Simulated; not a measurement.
# AlNi$_{3}$: 7 runs along one coordinate

System: AlNi$_{3}$ (Pm-3m, 4 atoms in the cell).
Method: DFT PBE, scalar-relativistic, plane waves, PAW, spin-polarised.

The 7 runs differ only in the geometry, by an even scaling of the cell at fixed fractional positions. The structure derives from a Materials Project entry.

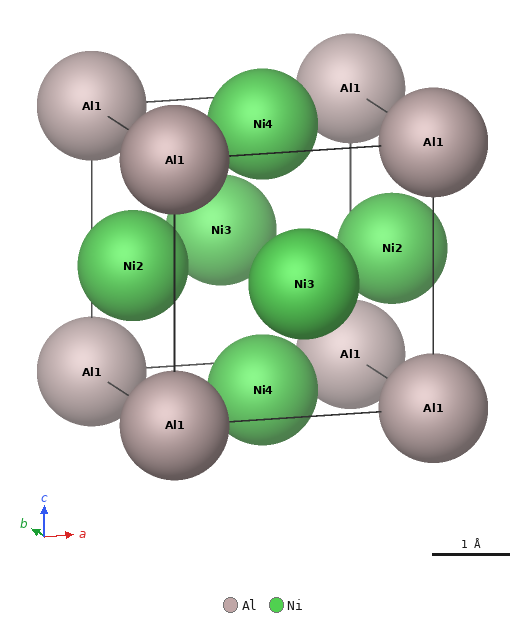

Figure 1. The structure of run 4 (spheres-only view of the cell of the calculation, seen slightly off an axis; atoms are numbered from 1 in the order of the input).

**Input of run 4**
```yaml
crystal:
  lattice:
    - [3.5306493779, 0.0, 0.0]
    - [0.0, 3.5306493779, 0.0]
    - [0.0, 0.0, 3.5306493779]
  atoms:
    - { symbol: Al, position: [0.0, 0.0, 0.0] }
    - { symbol: Ni, position: [0.0, 0.5, 0.5], spin: 0.3 }
    - { symbol: Ni, position: [0.5, 0.0, 0.5], spin: 0.3 }
    - { symbol: Ni, position: [0.5, 0.5, 0.0], spin: 0.3 }
basis:
  ecutwfc: 420
kpoints:
  mp_grid: { grid: [12, 12, 12] }
hamiltonian:
  xc: pbe
scf:
  occupations: { method: gaussian, width: 0.1 }
output:
  forces: true
  stress: true
  eigenvalues: true
  populations: true
magnetization:
  spin_polarized: true
```

Command:
```bash
dft run input.yaml --threads 1 --pin off --max-ram 2560MiB --backend cpu --events-out ev --progress --plain --runs-dir out
```

Lattice vectors (Å) and fractional positions of run 4:
```
   3.530649    0.000000    0.000000
   0.000000    3.530649    0.000000
   0.000000    0.000000    3.530649
Al  0.000000  0.000000  0.000000
Ni  0.000000  0.500000  0.500000
Ni  0.500000  0.000000  0.500000
Ni  0.500000  0.500000  0.000000
```

Run 2 differs from it as follows:
```diff
-    - [3.5306493779, 0.0, 0.0]
-    - [0.0, 3.5306493779, 0.0]
-    - [0.0, 0.0, 3.5306493779]
+    - [3.4562977086, 0.0, 0.0]
+    - [0.0, 3.4562977086, 0.0]
+    - [0.0, 0.0, 3.4562977086]
```

**Results, with one run withheld**

| run | volume per atom (Å³) | free energy per atom, from the lowest run given (meV) | pressure (GPa) |
| --- | --- | --- | --- |
| 1 | 9.982 | 112.10 | 31.16 |
| 2 | 10.322 | ? | ? |
| 3 | 10.663 | 20.54 | 12.98 |
| 4 | 11.003 | 0.66 | 5.95 |
| 5 | 11.683 | 0.00 | −5.02 |
| 6 | 12.024 | 15.30 | −9.27 |
| 7 | 12.477 | 48.37 | −13.91 |

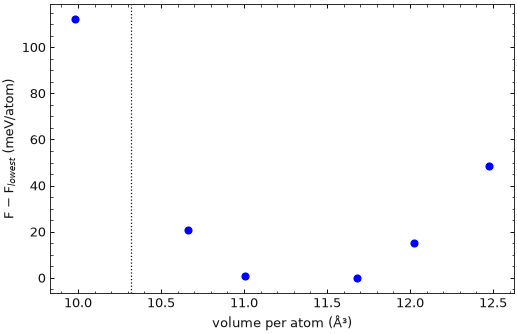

Figure 2. Free energy per atom of the runs given; the dotted line marks run 2.

What should run 2 give?

A cubic polynomial in V^(−2/3) (the Birch–Murnaghan form), fitted to the 6 runs given, misses them by at most 0.02 meV per atom. With x = V^(−2/3) − 0.19915 Å⁻², it reads F = −5.0395 + 795.39 x + 3.7079e+05 x² + 5.2582e+05 x³ (meV per atom). At run 2 it gives 56.73 meV per atom, and the run itself gives 56.69. The slope of the fit gives a pressure −dF/dV of 21.30 GPa there, and the run prints 21.30 GPa. The fit has its minimum at 11.344 Å³ per atom, where V d²F/dV² gives 182 GPa: the bulk modulus at this level, since symmetry fixes the shape and the positions.

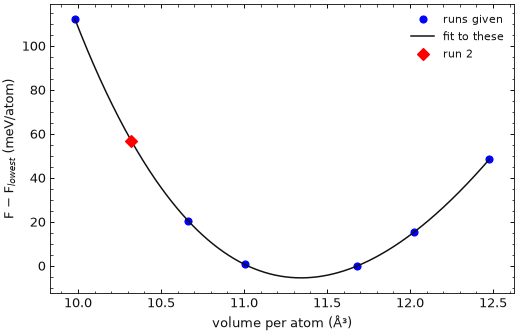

Figure 3. The fit and the withheld run.

**Output, shortened to warnings, some set-up lines, iterations and results (run 2)**
```
Basis set: ecut = 420 eV, 799 PW (Γ), exchange–correlation on 48×48×48 points (8 copies of the dense FFT grid, shifted against one another)
Symmetry: 48 space group operations
k-points: 84 of 1728
Initial density: superposition of atomic densities (chi_scale 0.1, normalization cell)
[...]
SCF iter   1: F=—  HF=-18055.202680 eV  |F-HF|=—  |Δ(HF+E_count)|=         —  Δρ=6.59e-2 (↑6.59e-2 ↓4.77e-2)  dr2=2.85e0  dr2_m=7.08e-2  M=0.459 μB ∫|m|=0.561 μB  β_m=0.30  …
SCF iter   2: F=—  HF=-18054.434877 eV  |F-HF|=—  |Δ(HF+E_count)|=   7.68e-1  Δρ=2.16e-2 (↑2.16e-2 ↓2.08e-2)  dr2=3.28e-1  dr2_m=1.98e-2  M=0.743 μB ∫|m|=0.851 μB  β_m=0.29  …
SCF iter   3: F=—  HF=-18055.580296 eV  |F-HF|=—  |Δ(HF+E_count)|=    1.15e0  Δρ=2.04e-2 (↑2.04e-2 ↓1.63e-2)  dr2=3.31e-1  dr2_m=1.99e-2  M=0.771 μB ∫|m|=0.894 μB  β_m=0.56  …
SCF iter   4: F=—  HF=-18057.700725 eV  |F-HF|=—  |Δ(HF+E_count)|=    2.12e0  Δρ=2.38e-2 (↑2.38e-2 ↓2.35e-2)  dr2=7.51e-1  dr2_m=1.16e-3  M=0.730 μB ∫|m|=0.876 μB  β_m=0.80  …
SCF iter   5: F=—  HF=-18058.156901 eV  |F-HF|=—  |Δ(HF+E_count)|=   4.56e-1  Δρ=8.67e-3 (↑8.67e-3 ↓4.16e-3)  dr2=9.48e-2  dr2_m=3.35e-3  M=0.650 μB ∫|m|=0.800 μB  β_m=0.81  …
SCF iter   6: F=—  HF=-18058.148962 eV  |F-HF|=—  |Δ(HF+E_count)|=   7.94e-3  Δρ=7.85e-3 (↑2.04e-3 ↓7.85e-3)  dr2=1.72e-2  dr2_m=4.71e-3  M=0.646 μB ∫|m|=0.796 μB  β_m=0.91  …
SCF iter   7: F=—  HF=-18058.150797 eV  |F-HF|=—  |Δ(HF+E_count)|=   1.84e-3  Δρ=2.73e-3 (↑1.91e-3 ↓2.73e-3)  dr2=5.06e-3  dr2_m=7.63e-5  M=0.676 μB ∫|m|=0.839 μB  β_m=0.89  …
SCF iter   8: F=—  HF=-18058.150859 eV  |F-HF|=—  |Δ(HF+E_count)|=   6.18e-5  Δρ=1.13e-3 (↑1.13e-3 ↓6.65e-4)  dr2=8.66e-4  dr2_m=2.48e-5  M=0.682 μB ∫|m|=0.849 μB  β_m=0.94  …
SCF iter   9: F=—  HF=-18058.150926 eV  |F-HF|=—  |Δ(HF+E_count)|=   6.74e-5  Δρ=3.71e-4 (↑3.71e-4 ↓1.15e-4)  dr2=2.30e-5  dr2_m=2.13e-5  M=0.682 μB ∫|m|=0.850 μB  β_m=0.97  …
SCF iter  10: F=—  HF=-18058.150947 eV  |F-HF|=—  |Δ(HF+E_count)|=   2.03e-5  Δρ=1.22e-4 (↑5.76e-5 ↓1.22e-4)  dr2=9.29e-6  dr2_m=4.13e-7  M=0.680 μB ∫|m|=0.848 μB  β_m=0.99  …
SCF iter  11: F=—  HF=-18058.150947 eV  |F-HF|=—  |Δ(HF+E_count)|=   2.95e-7  Δρ=1.40e-5 (↑5.83e-6 ↓1.40e-5)  dr2=1.02e-7  dr2_m=6.69e-9  M=0.680 μB ∫|m|=0.847 μB  β_m=0.98  …
SCF iter  12: F=-18058.150947 eV  HF=-18058.150947 eV  |F-HF|=1.85e-9  |Δ(HF+E_count)|=   1.52e-8  Δρ=1.52e-6 (↑1.52e-6 ↓1.28e-6)  dr2=2.41e-9  dr2_m=2.68e-11  M=0.680 μB …
SCF 1 converged in 12 iterations: F = -18058.150947 eV  dr2 = 2.41e-9
SCF converged after 12 iterations
Magnetization: 0.6801 μB (28.8401 up, 28.1599 down)
Absolute magnetization: 0.8478 μB (∫|ρ↑−ρ↓|, with the PAW one-centre terms)
Spin contamination: 0.0085 ħ² per cell (⟨S²⟩ above its minimum at these occupations)
Per-site moments (μB) at R_I (Å): [(-0.014940437881541936, 1.0081382633646165), (0.2515123257974181, 1.0081382633646165), (0.2515123257974178, 1.0081382633646165), (0.251512325797418, 1.0081382633646165)]
Free energy (F): -18058.150947 eV
Harris-Foulkes:  -18058.150947 eV  (|F-HF|=1.85e-9)
Internal energy: -18058.135434 eV  (E = F + TS)
E sigma→0 (E₀):  -18058.143190 eV
Entropy (-TS):   -0.015513 eV (-3.878 meV/atom)
Fermi energy:    17.682359 eV
--- Per-component energies (eV) ---
  E_band       = -840.459755
  E_kinetic    = 884.245492
  E_local      = -11606.120289  (includes V_loc(G=0)·N_el)
  E_nonlocal   = 1915.617452
  E_hartree    = 4955.394438
  E_xc         = -300.062802
  E_vxc        = -364.914956  (∫ρ·V_xc dr)
  E_paw        = -5357.017269  (= ΣΔE_a)
  E_vpaw       = -1580.084475  (= ΣTr[D̂ρ^β])
  E_aug_tail   = 0.001444  (compensation charges beyond the density's cutoff)
  E_ewald      = -8550.193900
  E_smearing   = -0.015513  (= −TS)
  E_closure    = -0.000000  (closes the sum)
  Σ components = -18058.150947   (vs F -18058.150947, Δ=0.00e0)
--- Forces (eV/Å), atoms counted from 1 ---
  atom   1  Al    -0.00000000     0.00000000     0.00000000
  atom   2  Ni     0.00000000     0.00000000    -0.00000000
  atom   3  Ni    -0.00000000    -0.00000000    -0.00000000
  atom   4  Ni     0.00000000     0.00000000     0.00000000
  max |Σ_I F_I| component: 8.22e-29 eV/Å
--- Stress (GPa, compression-positive) ---
       21.300008       0.000000       0.000000
        0.000000      21.300008       0.000000
        0.000000       0.000000      21.300008
  P = ⅓ Tr σ = 21.3000 GPa (213.000 kbar)
--- Löwdin populations: 4 sites ---
  site symbol       q [e]    m [muB]
     0     Al      3.5332    -0.0404
     1     Ni     17.6326     0.2486
     2     Ni     17.6326     0.2486
     3     Ni     17.6326     0.2486
  spilling = 0.009985 (of n_electrons = 57.000000)
```

Time and hardware: 7 timed runs behind this (PBE single point; inputs of 4 atoms) took 24 to 35 s of wall time each (median 26 s), on one thread of Arm Neoverse V1. The hosts were shared with other jobs. The program was a development build.
